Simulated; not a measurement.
System: InHO₂, space group Pmn2_1 (No. 31), 8 atoms in the cell, a database entry, rescaled.

```xyz
8
Lattice="5.2843 0.0000 0.0000 0.0000 4.5811 0.0000 0.0000 0.0000 3.2851" Properties=species:S:1:pos:R:3 pbc="T T T"
H     2.7478    0.9758    0.0000
H     0.1057    3.6053    1.6426
O     3.3608    0.0825    0.0000
O     0.7187    4.4986    1.6426
O     1.9129    2.1897    0.0000
O     4.5551    2.3913    1.6426
In    0.0000    1.2111    0.0000
In    2.6421    3.3699    1.6426
```

Computed with an electronic-structure code: DFT with PBE, PAW plane waves, no spin polarisation, 5×6×8 k mesh, Fermi-Dirac smearing of 0.1 eV.

What does the calculation give for the electronic structure? The path is Γ–X–S–Y–Γ–Z–U–R–T–Z–X.

The material is gapped. The gap along this path is 2.08 eV and direct: both edges lie at Γ. The top valence level at Γ is a single band, not degenerate (spin aside). The next level lies only 0.02 eV lower. The direct gaps are 4.87 eV at Y, 4.97 eV at Z and 6.15 eV at T.

The atoms aren't at rest in this cell (largest force 0.9 eV/Å), so the relaxed material can differ. The cell is at 5 GPa in this functional.

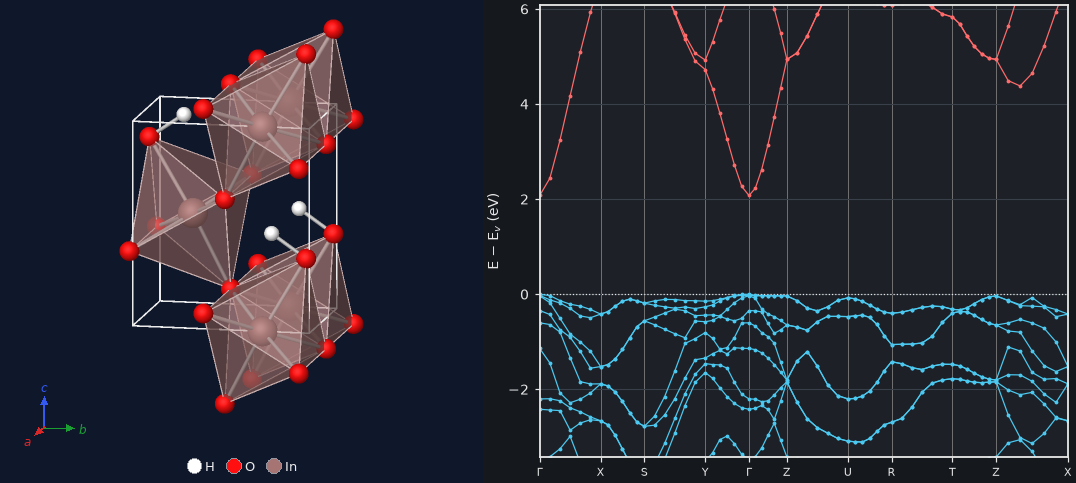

Band structure, beside the structure. Energies are counted from the top of the valence band. The path runs straight from each named point to the next. The path has few k points, so lines between them are rough.

The run behind this (8 atoms in its input) took 93 s of wall time on one thread (processor not recorded). The program was a development build.
